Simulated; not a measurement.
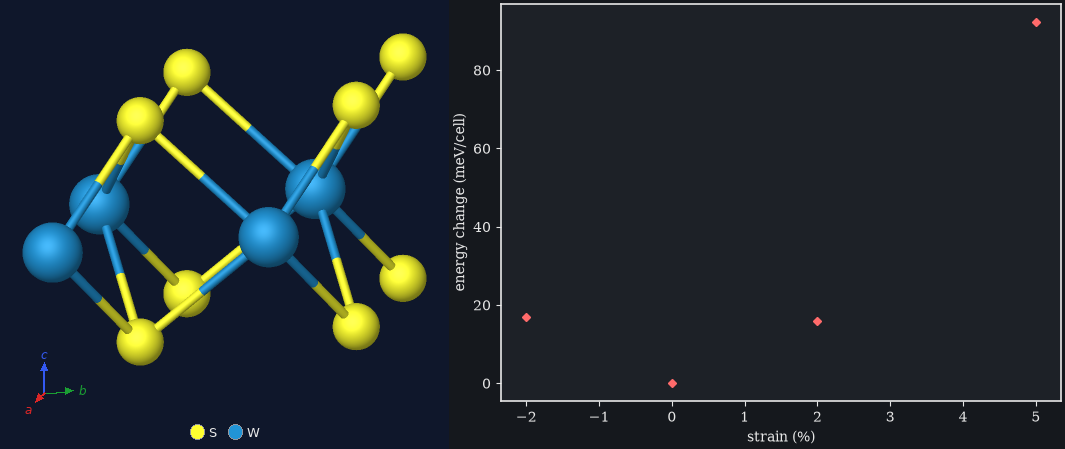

The plot gives the computed energy change against strain for WS₂ (a slab or sheet, periodic in two directions). The slab (repeated in the plane, vacuum cut away) is drawn beside the plot.

Starting cell:
```
CELL_PARAMETERS angstrom
3.15970 0.00000 0.00000
-1.57990 2.73640 0.00000
0.00000 0.00000 32.29050
ATOMIC_POSITIONS crystal
S 0.33333 0.66667 0.45120
W 0.66667 0.33333 0.50000
S 0.33333 0.66667 0.54881
```

Calculation: a free-standing sheet under strain in its plane, atoms relaxed at each strain, energy counts from the given unstrained cell, the sheet is isolated along c, plane waves with PAW datasets, Γ-centred k mesh. Level: PBE with D3(BJ), no spin polarisation.

- wave cutoff: 420 eV
- k mesh: 12×12×1
- occupations: Gaussian
- smearing width: 0.02 eV
- boundary: isolated
- strain kind: along y

Is the starting structure at a minimum along this coordinate?

Yes: the energy rises on both sides of the starting structure, which is therefore a minimum along this path.

Note: structure snapped to symmetry; xc potential rough in thin density.

Wall time of the runs with 3 atoms in the input: PBE+D3(BJ) cell relaxation, 25 s on 2 threads of Arm Neoverse V1; PBE+D3(BJ) relaxation (3 runs), 62 to 67 s each on one thread of AMD EPYC 7R43 (Zen 3). The times give a sense of scale, and aren't a controlled comparison. The hosts were shared with other jobs. The program was a development build.
